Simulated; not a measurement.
A periodic structure is given below.

```cif
data_structure
_symmetry_space_group_name_H-M 'P m -3 m'
_symmetry_Int_Tables_number 221
_cell_length_a 3.0869
_cell_length_b 3.0869
_cell_length_c 3.0869
_cell_angle_alpha 90.000
_cell_angle_beta 90.000
_cell_angle_gamma 90.000
_cell_volume 29.41
loop_
_atom_site_label
_atom_site_type_symbol
_atom_site_symmetry_multiplicity
_atom_site_Wyckoff_symbol
_atom_site_fract_x
_atom_site_fract_y
_atom_site_fract_z
_atom_site_occupancy
Mg1 Mg 1 a 0.00000 0.00000 0.00000 1
Rh1 Rh 1 b 0.50000 0.50000 0.50000 1
```

Summarise the structure in words.

This is MgRh. It is primitive cubic, space group Pm-3m (No. 221). The prototype is caesium chloride (CsCl, B2) type. It has 2 atoms to the cell (1 Mg, 1 Rh). Mg is coordinated by eight Rh in a cubic arrangement at 2.67 Å. Rh is linked to eight Mg in a cubic arrangement at 2.67 Å. Not all metal-metal contacts are counted. The bonds build a three-dimensional framework.

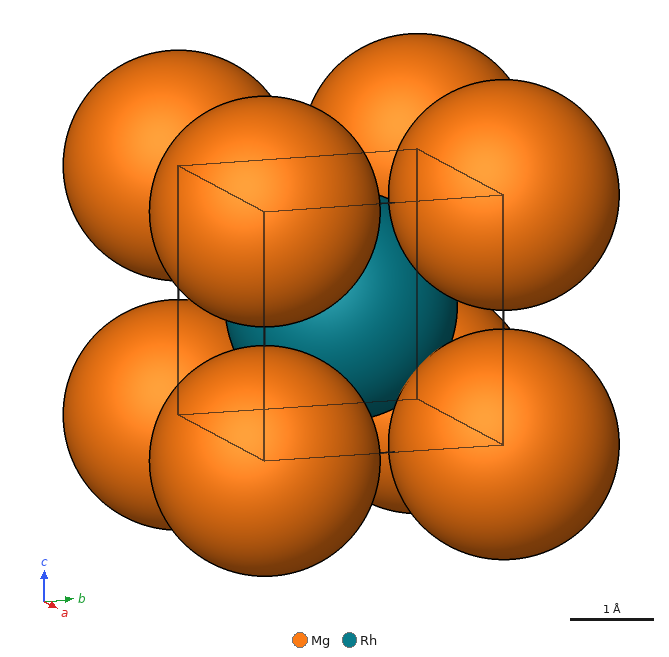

Structure drawing (space-filling), viewed slightly off an axis. The wireframe shows the conventional unit cell.

The structure comes from a structure listed in the Materials Project. Earlier steps of the study may have refined or changed the cell and positions. It went into a calculation with the program.

The PBE single point behind this (2 atoms in its input) took 0.64 s on one thread of Intel Xeon Platinum 8488C (Sapphire Rapids). Command: `dft run input.yaml --threads 1 --pin off --max-ram 2048MiB --backend cpu --events-out ev --progress --plain --runs-dir out`. The host was shared, and the program was a development build.
